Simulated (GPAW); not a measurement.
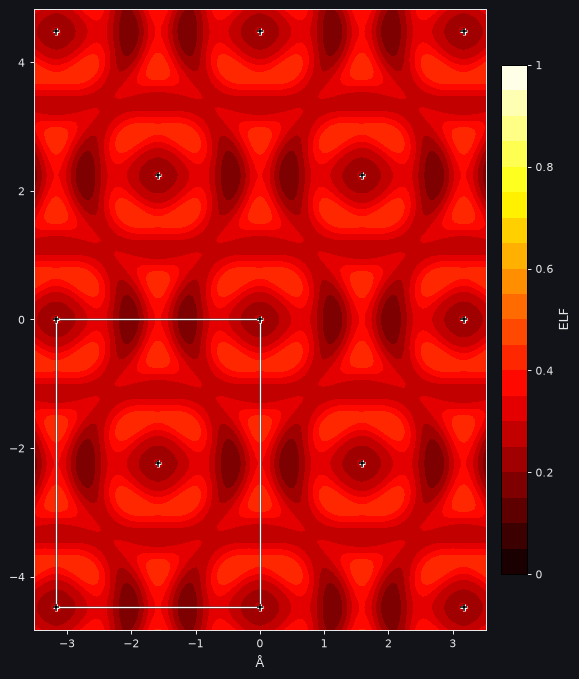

The ELF on a plane through atoms (crosses mark nuclei in the plane).

All numbers below come from Kohn-Sham DFT of a periodic cell, PBE, GPAW PAW data sets (gpaw-data 1.2.1) (GPAW).

Candidates:
A. FeO, a = 4.31 Å, b = 4.31 Å, c = 4.31 Å, α = 90.00°, β = 90.00°, γ = 90.00°. Space group Fm-3m; spin-polarised.
B. Mo, a = 3.17 Å, b = 3.17 Å, c = 3.17 Å, α = 90.00°, β = 90.00°, γ = 90.00°. Space group Im-3m; a cell that goes back to a database of computed crystals (as listed there, or changed since), not necessarily the ambient phase; computed pressure about −2 GPa in this cell.
C. GaP, a = 3.89 Å, b = 3.89 Å, c = 19.29 Å, α = 90.00°, β = 90.00°, γ = 120.00°. Space group R-3m; a cell that goes back to a database of computed crystals (as listed there, or changed since), not necessarily the ambient phase.

> Which system is this?

Candidate B: Mo on the (101̄) plane of the conventional cell, which holds Mo. Mo–Mo (2.74 Å): the ELF is about 0.30 at the midpoint: no localised pair shows between them.

Cost: 3 timed runs behind this (PBE single point) took 8 s to 2.1 min of wall time each, on one thread of various Arm Neoverse and Intel Xeon processors. The hosts were shared with other jobs.
